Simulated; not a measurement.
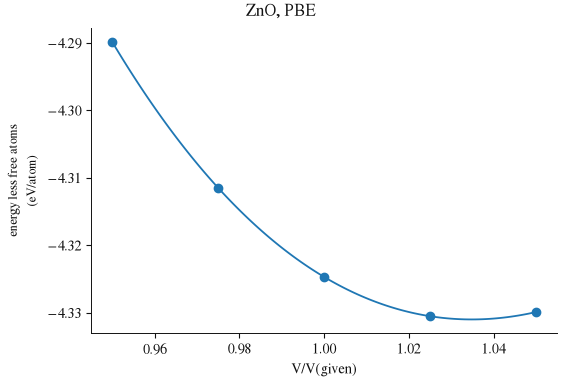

The plot gives the computed energy less free atoms against V/V(given) for ZnO, space group Fm-3m (No. 225).

The given structure:
```
Zn O
1.0
     0.00000    2.14000    2.14000
     2.14000    0.00000    2.14000
     2.14000    2.14000    0.00000
Zn O
1 1
Direct
  0.00000 0.00000 0.00000
  0.50000 0.50000 0.50000
```

Computed with an electronic-structure code: periodic Kohn-Sham DFT of a crystal at fixed atoms, scaled to the stated factor times the given cell, energy less spherical unpolarised free atoms. Level: PBE.

method all-electron LAPW; relativity scalar; k mesh 10×10×10; occupations Fermi–Dirac; smearing width 0.03 eV; basis error target 1 (meV/atom); nucleus Gaussian.

V(given) is 9.80 Å³/atom.

Give the values behind the plot as a table.

```csv
V/V(given),energy less free atoms (eV/atom)
0.950,-4.2899
0.975,-4.3115
1.000,-4.3247
1.025,-4.3305
1.050,-4.3299
```

Time and hardware: 5 timed runs behind this (inputs of 2 atoms) took 2.4 to 3.5 s of wall time each (median 2.6 s), on one thread (processor not recorded). The program was a development build.
